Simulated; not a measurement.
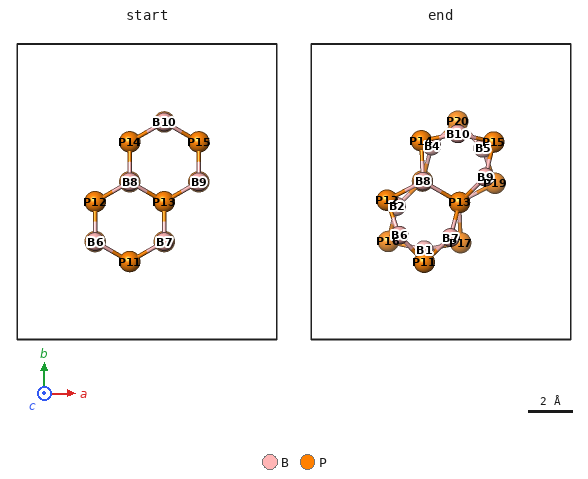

The structure of a wire of composition BP before (left) and after (right) a relaxation, at one scale.

The picture is a ball-and-stick view of the cell of the calculation, with the vacuum cut short (origin shifted), seen along the c axis.

Case: wire along [0 0 1], 20 atoms a period.

Level of theory: DFT PBE, scalar-relativistic, plane waves, PAW. Set-up: plane-wave cutoff 420 eV; k-point mesh 1 × 1 × 6; occupations gaussian; smearing width 0.05 eV; collinear spin; cell relaxed at fixed a, b, alpha, beta, gamma; force threshold 0.02 eV/Å; at most 45 steps.

Describe what moved and what it gained.

The energy falls by 5.691 eV per cell of the calculation in 6 accepted moves (7 points after the start). Largest force component: 2 eV/Å at the start, 0.0058 eV/Å at the end. The SCF was repeated once at an unchanged geometry on a basis and grid sized afresh for the cell, which shifted the energy by 4.4 meV per cell of the calculation at most. The largest moves relative to the layer's centre, 0.56 Å, are those of B atoms. Largest moves by element: B 0.56 Å, P 0.15 Å. Along the periodic axis the drawn cell goes c 5.306 → 5.408 Å (+1.9 %). Among the contacts that change: B–P 1.964 → 2.090 Å, B–P 1.986 → 1.891 Å, B–P 1.964 → 1.901 Å, B–P 1.964 → 2.017 Å. Bond angles that change, for instance: B–P–B 109.1° → 76.9°, B–P–B 109.1° → 87.9°, B–P–B 109.1° → 93.4°. The program noted that the starting moments weren't kept. The run took 4.9 min on 4 threads of Arm Neoverse V1 (shared host), peak memory 2 GiB.
